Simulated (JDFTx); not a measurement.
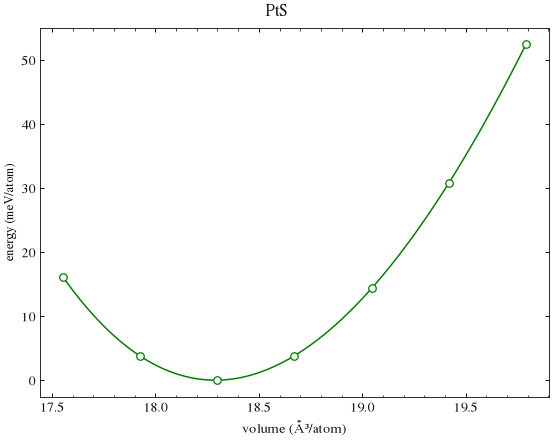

The figure shows the energy against volume for PtS, space group P4_2/mmc (No. 131).

Structure:
```xyz
4
Lattice="3.4945 0.0000 0.0000 0.0000 3.4945 0.0000 0.0000 0.0000 6.1163" Properties=species:S:1:pos:R:3 pbc="T T T"
Pt    0.0000    1.7472    0.0000
Pt    1.7472    0.0000    3.0581
S     0.0000    0.0000    1.5291
S     0.0000    0.0000    4.5872
```

Computed with JDFTx 1.7.0 (patched build): plane-wave DFT, no spin polarisation; energies at scaled volumes of the given cell, shape and fractions fixed, counted from the fit's minimum, third-order Birch-Murnaghan fit. Level: PBEsol.

k mesh 8×8×5; occupations Fermi–Dirac; smearing width 0.05 eV; potentials PseudoDojo SR PBEsol 0.4.1 standard; wave cutoff 1143 eV; density cutoff 9143 eV.

Q: How stiff is the solid, and where is its volume at rest?

A: A third-order Birch–Murnaghan fit gives V0 = 18.29 Å³/atom, B0 = 160 GPa and B′ = 5.1.

Keep in mind: spin-orbit coupling left out, heavy elements; the atomic fractions, and in a volume scan the shape, are frozen while scaling, which makes layered, chain and framework solids too stiff.

The computed values:

| volume (Å³/atom) | energy (meV/atom) |
| --- | --- |
| 17.55 | 16.15 |
| 17.93 | 3.78 |
| 18.30 | 0.00 |
| 18.67 | 3.81 |
| 19.05 | 14.33 |
| 19.42 | 30.78 |
| 19.79 | 52.44 |
